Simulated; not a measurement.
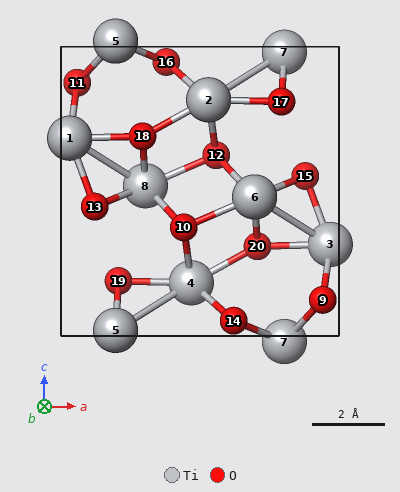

The input geometry (ball-and-stick view of the cell of the calculation, along the b axis; atoms are numbered from 1 in the order of the input). An atom can appear more than once, as a periodic image.

# Run report: Ti2O3, band-structure calculation (part 1 of 2)

- system: Ti2O3 (Pnma, 20 atoms in the cell)
- method: DFT r2SCAN, scalar-relativistic, plane waves, PAW, no spin polarisation

The structure derives from a Materials Project entry. Figures and captions count atoms from 1; the log counts them from 0 in places.

## Output
```
scf.n_extra_bands = 50 over 84 filled bands (N_el = 168.0): the run solves 134 bands
Engine: dft, x86_64-unknown-linux-gnu
Pseudopotentials: kind: paw
Pseudopotential: Ti, paw, valence charge 12, recommended cutoff 500 eV (meta_gga), Ti.paw
Pseudopotential: O, paw, valence charge 6, recommended cutoff 500 eV (meta_gga), O.paw
Functional definition: r2SCAN
  parameter k0 = 0.174
  parameter k1 = 0.065
  parameter a1 = 4.9479
  exchange = r2scan_x(k0 = k0, k1 = k1, a1 = a1)
  correlation = r2scan_c
Crystal: 20 atoms, lattice volume = 179.964 Å³
Basis set: ecut = 500 eV, 4535 PW (Γ), exchange–correlation on 240×96×240 points (64 copies of the dense FFT grid, shifted against one another)
Bands: 134, of which v1, the nominal top of the filled ones, is band 84 counted from 1 (83 counted from 0)
Symmetry: 8 space group operations
Space group: Pnma (ITA 62), of the structure as read, at distance tolerance 5.6e-5 Å
k-points: 112 of 432
Non-local potential: Ti, projectors of the file, l = 0: 3, l = 1: 2, l = 2: 3, l = 3: 1
Non-local potential: O, projectors of the file, l = 0: 2, l = 1: 2, l = 2: 1
PAW form: soft (Blöchl's): semilocal exchange-correlation on the pseudo side does not see the compensation charge
PAW frozen core: Ti, regenerated for the run's functional (the file was generated under x = pbe(κ = 0.804, μ = 0.2195149727645171), c = pbe(β = 0.06672455060314922))
PAW frozen core: O, regenerated for the run's functional (the file was generated under x = pbe(κ = 0.804, μ = 0.2195149727645171), c = pbe(β = 0.06672455060314922))
PAW one-centre angular grid: Ti, 590 points (default); XC on 160 Gauss nodes
PAW one-centre angular grid: O, 302 points (default); XC on 160 Gauss nodes
Initial density: superposition of atomic densities (neutral atoms: chi_scale 0, normalization atom), corrected by the library's trained network
Initial wavefunctions: pseudopotential atomic-orbital guess
Functional: x = r2scan, c = r2scan; τ floored in thin density (d = 2e-4 eV/Å³)
SCF iter   1: F=—  HF=-26889.575164 eV  |F-HF|=—  |Δ(HF+E_count)|=         —  Δρ=3.09e-2  dr2=1.87e0  dr2_τ=1.25e0  ethr=1.77e-3  ⟨swp⟩=5.2  Hψ=57187  notcnv=0  defer=2085
preconditioner: auto → Resta (q_TF=auto, 2.697 Å⁻¹)  ε∞=4.8  [insulator: Δε(μ)=0.397 eV  Ē_g=14.481 eV  σ=0.020 eV  W_gap=1.00  n_scr=54 (ndim 8)  ℏωp=28.2 eV  f_vac=0.000  D(μ)=0.00/eV (n_scr^D=0)  ε∞_Penn≈4.8]
SCF iter   2: F=—  HF=-26890.187615 eV  |F-HF|=—  |Δ(HF+E_count)|=   6.12e-1  Δρ=1.82e-2  dr2=5.65e-1  dr2_τ=8.84e-2  ethr=1.11e-3  ⟨swp⟩=3.0  Hψ=26352  notcnv=0  defer=5120
SCF iter   3: F=—  HF=-26890.162547 eV  |F-HF|=—  |Δ(HF+E_count)|=   2.51e-2  Δρ=9.68e-3  dr2=2.13e-1  dr2_τ=1.31e-2  ethr=3.36e-4  ⟨swp⟩=3.2  Hψ=15118  notcnv=0  defer=5120
SCF iter   4: F=—  HF=-26890.150363 eV  |F-HF|=—  |Δ(HF+E_count)|=   1.22e-2  Δρ=4.48e-3  dr2=2.49e-2  dr2_τ=1.73e-3  ethr=1.27e-4  ⟨swp⟩=2.4  Hψ=12019  notcnv=0  defer=5120
SCF iter   5: F=—  HF=-26890.152720 eV  |F-HF|=—  |Δ(HF+E_count)|=   2.36e-3  Δρ=1.49e-3  dr2=2.24e-3  dr2_τ=2.76e-4  ethr=1.48e-5  ⟨swp⟩=2.1  Hψ=15401  notcnv=0  defer=5122
SCF iter   6: F=—  HF=-26890.153539 eV  |F-HF|=—  |Δ(HF+E_count)|=   8.18e-4  Δρ=3.74e-4  dr2=2.04e-4  dr2_τ=1.75e-5  ethr=1.33e-6  ⟨swp⟩=2.2  Hψ=15618  notcnv=0  defer=5122
SCF iter   7: F=—  HF=-26890.153593 eV  |F-HF|=—  |Δ(HF+E_count)|=   5.41e-5  Δρ=1.27e-4  dr2=2.71e-5  dr2_τ=3.41e-6  ethr=1.21e-7  ⟨swp⟩=2.0  Hψ=15294  notcnv=0  defer=5122
SCF iter   8: F=—  HF=-26890.153551 eV  |F-HF|=—  |Δ(HF+E_count)|=   4.21e-5  Δρ=3.09e-5  dr2=1.21e-6  dr2_τ=1.12e-7  ethr=1.62e-8  ⟨swp⟩=2.4  Hψ=18710  notcnv=0  defer=5122
SCF iter   9: F=—  HF=-26890.153551 eV  |F-HF|=—  |Δ(HF+E_count)|=   5.47e-7  Δρ=1.04e-5  dr2=2.63e-7  dr2_τ=1.32e-8  ethr=7.23e-10  ⟨swp⟩=2.3  Hψ=18053  notcnv=0  defer=5122
SCF iter  10: F=-26890.153551 eV  HF=-26890.153551 eV  |F-HF|=1.15e-9  |Δ(HF+E_count)|=  7.06e-10  Δρ=1.70e-6  dr2=5.10e-9  dr2_τ=2.48e-10  ethr=5.95e-11  ⟨swp⟩=14.5  Hψ=105124  notcnv=0
SCF 1 converged in 10 iterations: F = -26890.153551 eV  dr2 = 5.10e-9
  greatest PAW one-centre occupation: 1.002 electrons in one spin orbital (limit 2), on the Ti atom at site 3 (counted from 0), in its partial waves of l = 1
```

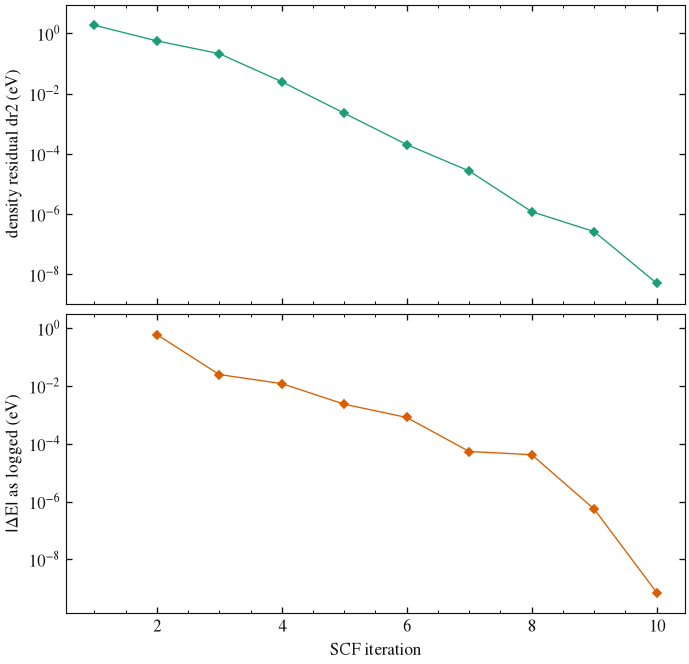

Convergence of the self-consistent field: density residual dr2 and size of the energy change against the SCF iteration. The residual falls at every step.

```
NSCF: frozen V_eff on 124 k-points
NSCF: frozen V_eff on 250 k-points
SCF converged after 10 iterations
Free energy (F): -26890.153551 eV
Harris-Foulkes:  -26890.153551 eV  (|F-HF|=1.15e-9)
Internal energy: -26890.153551 eV  (E = F + TS)
E sigma→0 (E₀):  -26890.153551 eV
Fermi energy:    15.673446 eV
--- Per-component energies (eV) ---
  E_band       = -1007.540186
  E_kinetic    = 4328.831242
  E_local      = -8371.126576  (includes V_loc(G=0)·N_el)
  E_nonlocal   = 610.403713
  E_hartree    = 3249.024662
  E_xc         = -1643.948859
  E_vxc        = -2354.953856  (∫ρ·V_xc dr)
  E_paw        = -10366.984431  (= ΣΔE_a)
  E_vpaw       = -1871.484208  (= ΣTr[D̂ρ^β])
  E_aug_tail   = 0.013096  (compensation charges beyond the density's cutoff)
  E_vtau       = 152.725892  (kinetic-family band-sum trace: ∫τ·v_τ [+ j·A + Jᵃ·Aᵃ] dr)
  E_ewald      = -14693.955449
  E_core_change = -2.410948  (= ΣΔE_core)
  E_smearing   = -0.000000  (= −TS)
  E_closure    = -0.000000  (closes the sum)
  Σ components = -26890.153551   (vs F -26890.153551, Δ=0.00e0)
--- Forces (eV/Å), atoms counted from 1 ---
  atom   1  Ti     0.00086555    -0.00000000    -0.00075127
  atom   2  Ti     0.00086555     0.00000000     0.00075127
  atom   3  Ti    -0.00086555     0.00000000     0.00075127
  atom   4  Ti    -0.00086555    -0.00000000    -0.00075127
  atom   5  Ti     0.00141521    -0.00000000     0.00036233
  atom   6  Ti     0.00141521     0.00000000    -0.00036233
  atom   7  Ti    -0.00141521     0.00000000    -0.00036233
  atom   8  Ti    -0.00141521    -0.00000000     0.00036233
  atom   9  O      0.00080754    -0.00000000     0.00127186
  atom  10  O      0.00080754     0.00000000    -0.00127186
  atom  11  O     -0.00080754     0.00000000    -0.00127186
  atom  12  O     -0.00080754    -0.00000000     0.00127186
  atom  13  O     -0.00061898    -0.00000000     0.00084937
  atom  14  O     -0.00061898     0.00000000    -0.00084937
  atom  15  O      0.00061898     0.00000000    -0.00084937
  atom  16  O      0.00061898    -0.00000000     0.00084937
  atom  17  O     -0.00039648    -0.00000000     0.00078799
  atom  18  O     -0.00039648    -0.00000000    -0.00078799
  atom  19  O      0.00039648     0.00000000    -0.00078799
  atom  20  O      0.00039648     0.00000000     0.00078799
  max |Σ_I F_I| component: 1.22e-18 eV/Å
--- Stress (GPa, compression-positive) ---
        0.007271      -0.000000      -0.000000
       -0.000000       0.005089      -0.000000
       -0.000000      -0.000000      -0.002075
  P = ⅓ Tr σ = 0.0034 GPa (0.034 kbar)
--- Band table (eV; the first three rows and the last of 112) ---
  k-point 0: bands = ["-45.1229", "-45.1191", "-45.1123", "-45.1116", "-44.6810", "-44.6782", "-44.6718", "-44.6704", "-20.4833", "-20.4742", "-20.4480", "-20.4448", "-20.3482", "-20.3274", "-20.3115", "-20.2920", "-20.2298", "-20.2256", "-20.2165", "-20.2155", "-20.0842", "-19.9859", "-19.9437", "-19.9425", "-19.9184", "-19.8991", "-19.8708", "-19.8574", "-19.5068", "-19.5040", "-19.4941", "-19.4926", "-7.1076", "-6.1380", "-5.9230", "-5.8969", "-5.7294", "-5.4894", "-5.3243", "-5.2170", "-5.0881", "-4.9558", "-4.9033", "-4.8107", "6.9253", "6.9338", "7.0870", "7.3412", "7.7476", "8.2324", "8.2953", "8.4026", "8.4537", "8.7309", "9.3506", "9.3764", "9.4628", "9.4800", "9.6546", "9.6776", "9.8264", "9.8902", "9.9416", "10.1264", "10.1798", "10.3877", "10.4514", "10.5196", "10.5267", "10.6279", "10.7995", "10.8105", "10.9771", "11.4237", "11.4419", "11.5738", "11.6971", "11.8314", "12.0337", "12.1617", "13.7108", "14.6873", "14.8104", "15.0330", "15.9839", "16.3592", "16.4053", "16.5438", "16.6210", "17.0178", "17.0390", "17.0434", "17.1567", "17.1726", "17.2649", "17.2913", "17.3151", "17.4514", "17.4812", "17.4889", "17.5138", "17.5371", "17.7603", "17.9615", "17.9755", "18.0660", "18.1245", "18.1919", "18.4214", "18.5038", "18.5714", "18.7016", "18.7093", "19.1515", "19.1677", "19.4057", "19.4207", "19.4814", "19.6177", "19.8454", "21.5684", "23.6238", "23.7723", "24.1788", "25.4398", "26.0840", "26.4086", "26.5827", "26.8569", "27.7245", "28.1573", "28.7866", "29.3400", "29.9239"]
  k-point 1: bands = ["-45.1226", "-45.1193", "-45.1123", "-45.1116", "-44.6809", "-44.6785", "-44.6716", "-44.6704", "-20.4801", "-20.4760", "-20.4501", "-20.4413", "-20.3544", "-20.3320", "-20.3068", "-20.2935", "-20.2296", "-20.2259", "-20.2165", "-20.2156", "-20.0715", "-19.9916", "-19.9471", "-19.9404", "-19.9130", "-19.9001", "-19.8756", "-19.8584", "-19.5067", "-19.5043", "-19.4939", "-19.4926", "-7.0674", "-6.2880", "-5.8998", "-5.8802", "-5.5994", "-5.5197", "-5.4126", "-5.1577", "-5.0533", "-4.9583", "-4.9234", "-4.8218", "6.7575", "7.0047", "7.1856", "7.4111", "7.6922", "8.0189", "8.3011", "8.5506", "8.5940", "8.8323", "9.1367", "9.2141", "9.3731", "9.4804", "9.6747", "9.7447", "9.8864", "10.0741", "10.0743", "10.0997", "10.1138", "10.2720", "10.4021", "10.4868", "10.6160", "10.7024", "10.8013", "10.9156", "10.9192", "11.2410", "11.4920", "11.5956", "11.7989", "11.8226", "11.9282", "12.1355", "13.7735", "14.7175", "14.7212", "15.0378", "16.0118", "16.3009", "16.4827", "16.5615", "16.6384", "16.9834", "17.0172", "17.0528", "17.1566", "17.1698", "17.2322", "17.2555", "17.2900", "17.3807", "17.5397", "17.5450", "17.5463", "17.6014", "17.7541", "17.8618", "18.0333", "18.0412", "18.1118", "18.1724", "18.4382", "18.4700", "18.5046", "18.7613", "18.7988", "19.1933", "19.1939", "19.3347", "19.4105", "19.4380", "19.6488", "19.8268", "21.6804", "23.3948", "23.8288", "24.1542", "25.5907", "25.9943", "26.3601", "26.4300", "27.1299", "27.9051", "28.2398", "28.7107", "29.3107", "29.6463"]
```

Timing: the r2SCAN single point behind this (20 atoms in its input) needed 7 min (wall time) on 4 threads of Intel Xeon at 2.5 GHz (Skylake/Cascade Lake), with a peak memory of 4.7 GiB. Launch command: `dft run input.yaml --threads 4 --pin off --max-ram 10240MiB --backend cpu --events-out ev --progress --plain --runs-dir out`. The host was shared with other jobs. The program was a development build.
